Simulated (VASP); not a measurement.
# Pb: 7 runs along one coordinate

System: Pb (C2/m, 2 atoms in the cell).
Method: Kohn-Sham DFT of a periodic cell, PBE, VASP PAW PBE potentials, recommended, no spin polarisation (VASP 6.6.1).

The 7 runs differ only in the geometry, by an even scaling of the cell at fixed fractional positions. The structure derives from a Materials Project entry.

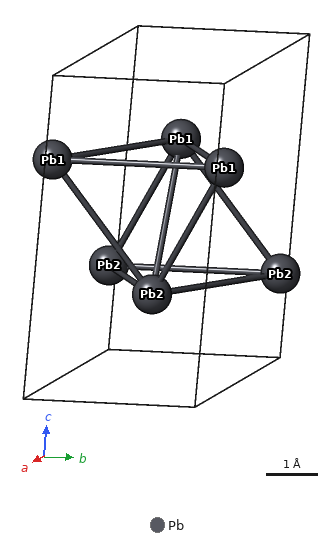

Figure 1. The structure of run 4 (ball-and-stick view of the cell 2 times as large as that of the calculation, set on its symmetry axes, seen slightly off an axis; atoms are numbered from 1 in the order of the input).

## INCAR of run 4
```
  ALGO = Normal
  EDIFF = 1E-7
  ENCUT = 520
  GGA = PE
  ISIF = 2
  ISMEAR = -1
  LASPH = T
  LCHARG = F
  LREAL = F
  LWAVE = F
  NBANDS = 21
  NELM = 80
  PREC = Accurate
  SIGMA = 0.05
```

## KPOINTS of run 4
```
k-points
0
Gamma
  9 9 5
```

## POSCAR of run 4
```
Pb
1.0
    3.0386068135     -1.7503199600      0.0000000000
    3.0386068135      1.7503199600      0.0000000000
   -2.1154626375      0.0000000000      6.0952248674
Pb
2
Direct
    0.9085084100      0.9085084100      0.7262922000
    0.0914915900      0.0914915900      0.2737078000
```

Command:
```bash
cat potpaw_PBE.64/Pb_d/POTCAR > POTCAR
mpirun -np 1 vasp_std > vasp.out
```

Run 5 has the same physical settings and fractional positions; its lattice vectors (Å) are:
```
   3.058731   -1.761912    0.000000
   3.058731    1.761912    0.000000
  -2.129473    0.000000    6.135592
```

## Results, with one run withheld

| run | volume per atom (Å³) | free energy per atom, from the lowest run given (meV) | pressure (GPa) |
| --- | --- | --- | --- |
| 1 | 30.473 | 27.57 | 3.75 |
| 2 | 31.121 | 14.39 | 2.63 |
| 3 | 31.769 | 5.47 | 1.63 |
| 4 | 32.418 | 0.37 | 0.75 |
| 5 | 33.066 | ? | ? |
| 6 | 33.714 | 0.00 | −0.75 |
| 7 | 34.363 | 4.03 | −1.38 |

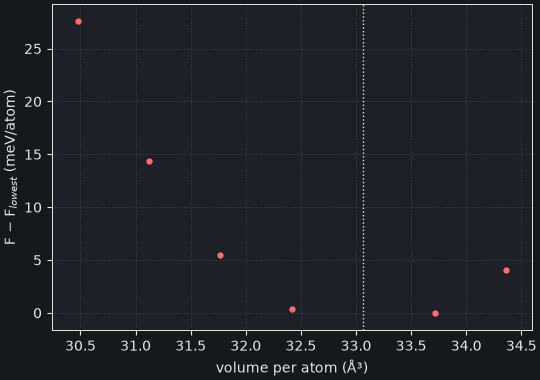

Figure 2. Free energy per atom of the runs given; the dotted line marks run 5.

Fit the runs given and predict run 5.

A cubic polynomial in V^(−2/3) (the Birch–Murnaghan form), fitted to the 6 runs given, misses them by at most 0.01 meV per atom. With x = V^(−2/3) − 0.09868 Å⁻², it reads F = 1.2879 + 3158.1 x + 9.5865e+05 x² + 4.168e+06 x³ (meV per atom). At run 5 it gives −1.33 meV per atom, and the run itself gives −1.33. The slope of the fit gives a pressure −dF/dV of 0.03 GPa there, and the run prints −0.04 GPa. The two needn't agree exactly: the fit is approximate, and the printed stress carries an error of its own. The fit has its minimum at 33.094 Å³ per atom, where V d²F/dV² gives 38 GPa. Cell shape and fractional positions are held, so this is the stiffness under even scaling; the relaxed bulk modulus wasn't computed.

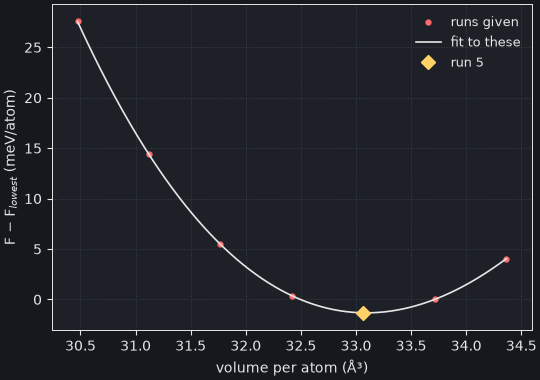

Figure 3. The fit and the withheld run.

## OSZICAR and lines of OUTCAR (run 5)
```
N       E                     dE             d eps       ncg     rms          rms(c)
DAV:   1     0.292364789051E+03    0.29236E+03   -0.14256E+04  4830   0.157E+03
DAV:   2     0.138514590464E+02   -0.27851E+03   -0.27223E+03  4875   0.401E+02
DAV:   3    -0.636196191508E+01   -0.20213E+02   -0.20014E+02  5904   0.134E+02
DAV:   4    -0.700868101906E+01   -0.64672E+00   -0.64645E+00  5645   0.279E+01
DAV:   5    -0.704097819116E+01   -0.32297E-01   -0.32297E-01  6488   0.567E+00    0.752E-01
DAV:   6    -0.702011106749E+01    0.20867E-01   -0.43569E-02  6750   0.243E+00    0.400E-01
DAV:   7    -0.701585909444E+01    0.42520E-02   -0.17954E-02  6309   0.159E+00    0.151E-01
DAV:   8    -0.701584949565E+01    0.95988E-05   -0.14118E-03  6475   0.451E-01    0.171E-02
DAV:   9    -0.701584600771E+01    0.34879E-05   -0.96061E-05  5893   0.111E-01    0.984E-03
DAV:  10    -0.701584735023E+01   -0.13425E-05   -0.16779E-05  6306   0.482E-02    0.245E-03
DAV:  11    -0.701584707526E+01    0.27497E-06   -0.64174E-07  6055   0.929E-03    0.133E-03
DAV:  12    -0.701584669139E+01    0.38387E-06   -0.33360E-07  4868   0.865E-03    0.235E-04
DAV:  13    -0.701584674515E+01   -0.53755E-07   -0.13242E-08  2810   0.155E-03
   1 F= -.70158467E+01 E0= -.70117013E+01  d E =-.829083E-02
[... from OUTCAR:]
  free energy    TOTEN  =        -7.01584675 eV
  energy without entropy =       -7.00755591  energy(sigma->0) =       -7.01170133
 E-fermi :   6.2832     XC(G=0):  -9.7290     alpha+bet :-11.2334
  free  energy   TOTEN  =        -7.0158467451 eV
  energy  without entropy=       -7.0075559126  energy(sigma->0) =       -7.01170133
```

Notes: Spin–orbit coupling is left out, which matters for Pb.

Wall time of the runs with 2 atoms in the input: PBE single point, 1.7 min; PBE equation of state (6 runs), 90 s to 2.5 min each. They ran on one MPI rank of Intel Xeon Platinum 8488C (Sapphire Rapids). This isn't a like-for-like benchmark. The hosts were shared with other jobs.
